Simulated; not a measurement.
The coordinates of a crystal:

```xyz
12
Lattice="3.3540 0.0000 0.0000 -1.6770 2.9046 0.0000 0.0000 0.0000 16.5740" Properties=species:S:1:pos:R:3 pbc="T T T"
Ga    0.0000    0.0000    0.0171
In    0.0000    1.9364    2.7711
N     0.0000    0.0000    1.9368
N     0.0000    1.9364    4.9432
Ga    1.6770    0.9682    5.5418
In    0.0000    0.0000    8.2957
N     1.6770    0.9682    7.4614
N     0.0000    0.0000   10.4679
Ga    0.0000    1.9364   11.0664
In    1.6770    0.9682   13.8204
N     0.0000    1.9364   12.9861
N     1.6770    0.9682   15.9925
```

Q: Work out the structure from the coordinates.

A: It has the composition InGaN$_{2}$. The atoms follow space group R3m (No. 160); the Bravais lattice is rhombohedral (trigonal R). With Z = 3, the cell contains 3 In, 3 Ga, 6 N. Around each Ga lie four N in a tetrahedral arrangement at 1.92 to 2.03 Å. Each In atom has four N in a tetrahedral arrangement at 2.11 to 2.17 Å around it. N takes two kinds of site: 3a with three In and one Ga in a distorted tetrahedral arrangement (2.11 Å to In, 1.92 Å to Ga); 3a with three Ga and one In in a distorted tetrahedral arrangement (2.03 Å to Ga, 2.17 Å to In). The bonds build a three-dimensional framework.

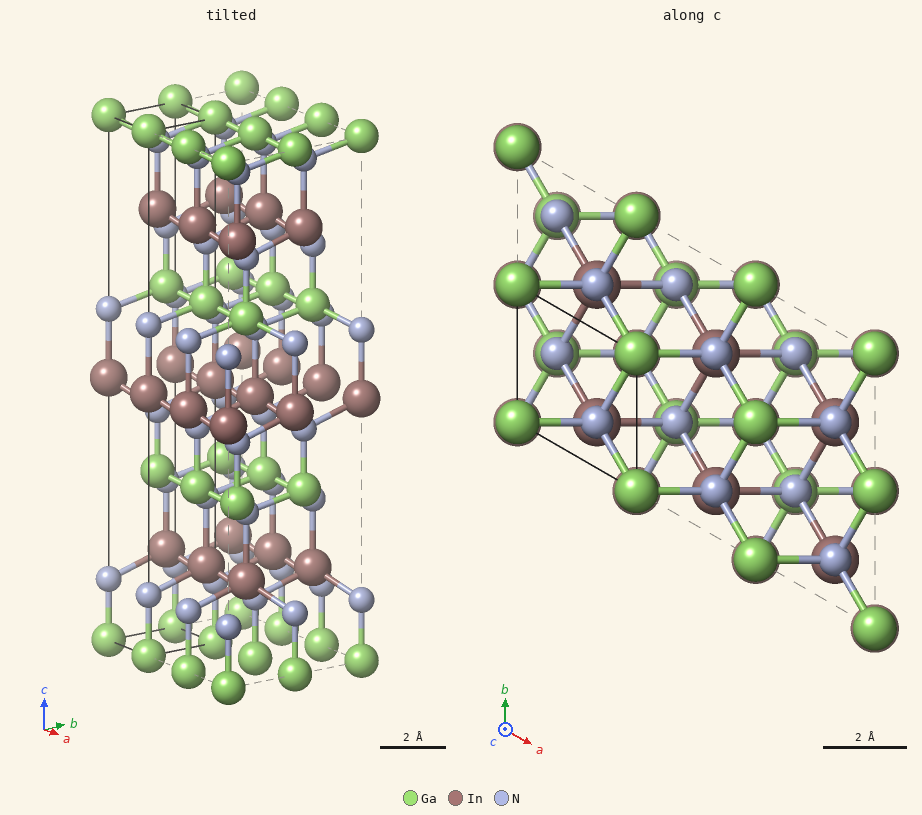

Structure drawing (ball-and-stick), viewed slightly off an axis and along the c axis. Solid lines give the conventional unit cell, repeated here 3×2×1 times. Colours: indium brown, gallium green, nitrogen light blue.

Source of the structure: a structure listed in the Materials Project, with elements exchanged, so it need not be a known form of the compound. The structure drawn was relaxed with the program, DFT r2SCAN, scalar-relativistic, plane waves, PAW.

Timing: the r2SCAN cell relaxation behind this (4 atoms in its input) took 3.1 min of wall time on one thread of Arm Neoverse V1, with a peak memory of 0.68 GiB. Command: `dft run input.yaml --threads 1 --pin off --max-ram 2560MiB --backend cpu --events-out ev --progress --plain --runs-dir out`. The host was shared, so the time is rough. The program was a development build.
